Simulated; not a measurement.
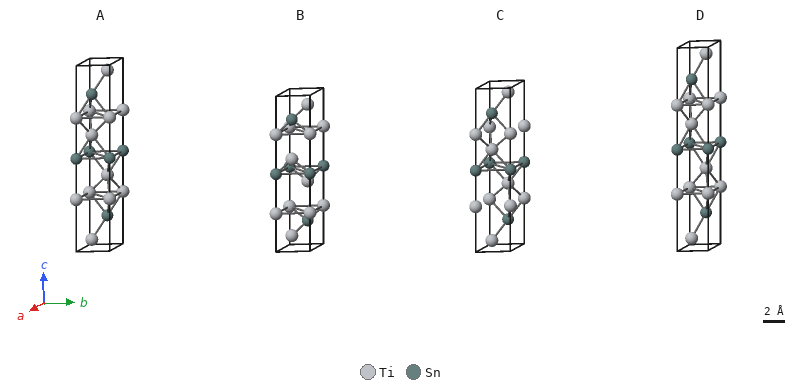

4 geometries from one relaxation of a crystal of Ti2Sn (a generated structure, set up in R-3m) (coarse preliminary run), in shuffled order. Style: ball-and-stick. Shown: the conventional cell (3 times the calculation's cell), slightly off an axis. Lengths and directions refer to the drawn axes.

Case: C → Sn on all its sites, cell and atoms relaxed.

Method: DFT PBEsol, scalar-relativistic, plane waves, PAW. Set-up: plane-wave cutoff 420 eV; k-point mesh 6 × 6 × 6; occupations gaussian; smearing width 0.1 eV; no spin polarisation; cell and atoms relaxed; force threshold 0.05 eV/Å; at most 60 steps.

Order the frames from highest to lowest energy.

Answer. B, C, A, D. They are steps 0, 3, 6, 16, at +1866 meV per atom, +329 meV per atom, +171 meV per atom relative to the last. After 13 accepted moves (16 points after the start) the energy has fallen by 1866 meV per atom. The largest force component goes from 8 to 0.025 eV/Å. Pressure: 58.01 GPa at the start and −0.31 GPa at the end. The line search rejected the trial step at point 11 of the run, counted from 0. The SCF was repeated twice at an unchanged geometry on a basis and grid sized afresh for the cell, which shifted the energy by 38.3 meV per atom at most. The largest moves relative to the cell, 0.74 Å, are those of Ti atoms. Sn stays in place. The drawn cell changes as follows: a = b 3.375 → 3.075 Å (−8.9 %), c 15.831 → 20.667 Å (+30.5 %); the volume changes by +8.3 %. Near-neighbour distances that change, for instance: Ti–Ti 3.175 → 5.064 Å, Sn–Ti 2.317 → 2.962 Å, Ti–Ti 3.388 → 2.785 Å, Sn–Sn 3.375 → 3.075 Å. New near contacts form: Ti–Ti (3.39 → 2.78 Å). The space group stays R-3m (No. 166).

The PBEsol cell relaxation behind this (3 atoms in its input) took 58 s on one thread of Intel Xeon Platinum 8259CL (Skylake/Cascade Lake), with a peak memory of 0.44 GiB. Launch command: `dft run input.yaml --threads 1 --pin off --max-ram 2560MiB --backend cpu --events-out ev --progress --plain --runs-dir out`. The host was shared with other jobs. The program was a development build.
